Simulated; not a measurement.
A periodic structure is given below.

```
Tl F
1.0
     3.88413    0.00000    0.00000
     0.00000    3.88413    0.00000
     0.00000    0.00000    6.29845
Tl F
2 2
Direct
  0.00000 0.00000 0.00000
  0.50000 0.50000 0.50000
  0.50000 0.50000 0.00000
  0.00000 0.00000 0.50000
```

Question: Work out the structure from the coordinates.

Answer: The formula is TlF. Space group: I4/mmm (No. 139). Lattice: body-centred tetragonal. Counting shared atoms by their share gives 2 Tl, 2 F, or 4 atoms. The numbers of neighbours within bonding distance are Tl 6 and F 6.

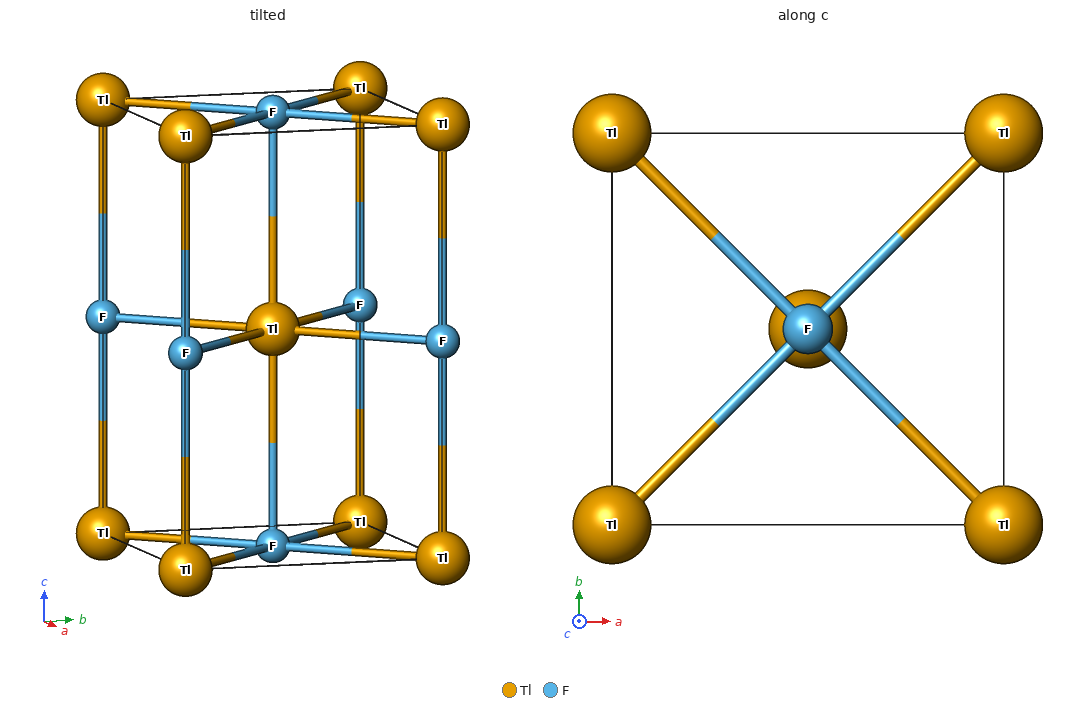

This ball-and-stick model is shown slightly off an axis and along the c axis. The lines enclose the conventional unit cell; boundary atoms appear with their images.

Its origin is a structure as deposited in the Crystallography Open Database. The cell was then strained or its atoms displaced on purpose. It was the input of a calculation with the program.

At this level of theory the run's own cell isn't at rest (stretched, at -5 GPa), so its distances can differ from those at equilibrium, the more so the softer the solid.

Time and hardware: the LDA single point behind this (2 atoms in its input) took 5.4 s of wall time on one thread of Arm Neoverse V1, with a peak memory of 0.33 GiB. Command: `dft run input.yaml --threads 1 --pin off --max-ram 2560MiB --backend cpu --events-out ev --progress --plain --runs-dir out`. The host was shared, so the time is rough. The program was a development build.
